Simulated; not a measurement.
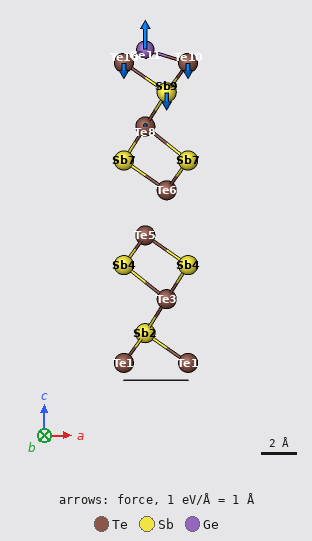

Starting geometry of a slab of composition GeSb$_{4}$Te$_{6}$ (cut from the R-3m phase) with the computed forces as blue arrows. The picture is a ball-and-stick view of the cell of the calculation, outlined in the plane, without the vacuum, seen along the b axis.

Case: Ge put at a hollow Te-Te-Te site. The slab is the (0 0 1) face of Sb2Te3 with Ge on it. 5 atoms are held fixed.

The calculation used an electronic-structure code, DFT PBE+D3(BJ), scalar-relativistic, plane waves, PAW. Set-up: plane-wave cutoff 420 eV; k-point mesh 9 × 9 × 1; occupations gaussian; smearing width 0.05 eV; collinear spin; dipole correction; atoms relaxed in a fixed cell; force threshold 0.03 eV/Å; at most 70 steps.

What follows when this structure is relaxed?

It isn't relaxed: the largest force vector, on Ge11, is 1.73 eV/Å. The final displacements follow the starting forces only in part (cosine between the two patterns 0.60). After 9 accepted moves (10 points after the start) the energy has fallen by 0.916 eV per cell of the calculation. Largest force component left free by the constraints: 1.7 eV/Å at the start, 0.0038 eV/Å at the end. 1 step only repeated the SCF at the same geometry. The atom that moves furthest is Ge11 (1.22 Å along the normal (+c)). Largest moves by element: Ge 1.22 Å, Te 0.42 Å, Sb 0.07 Å. The lattice vectors keep their values. Near-neighbour distances that change, for instance: Te10–Ge11 2.582 → 2.920 Å, Sb9–Te10 2.996 → 3.277 Å, Sb7–Te8 3.153 → 3.234 Å, Te8–Sb9 3.156 → 3.095 Å. Among the angles between lasting bonds that change: Te10–Ge11–Te10 111.7° → 94.1°, Ge11–Te10–Ge11 111.7° → 94.1°, Sb9–Te10–Ge11 76.9° → 92.0°. The program noted that the starting moments weren't kept.

Limits of the set-up: the periodic images lie only 4.3 Å apart, so the values are limited by the cell's size.

Timing: the PBE+D3(BJ) relaxation behind this (11 atoms in its input) took 17 min of wall time on 4 threads of Arm Neoverse V1, with a peak memory of 2.3 GiB. Launch command: `dft run input.yaml --threads 4 --pin off --max-ram 10240MiB --backend cpu --events-out ev --progress --plain --runs-dir out`. The host was shared, and the program was a development build.
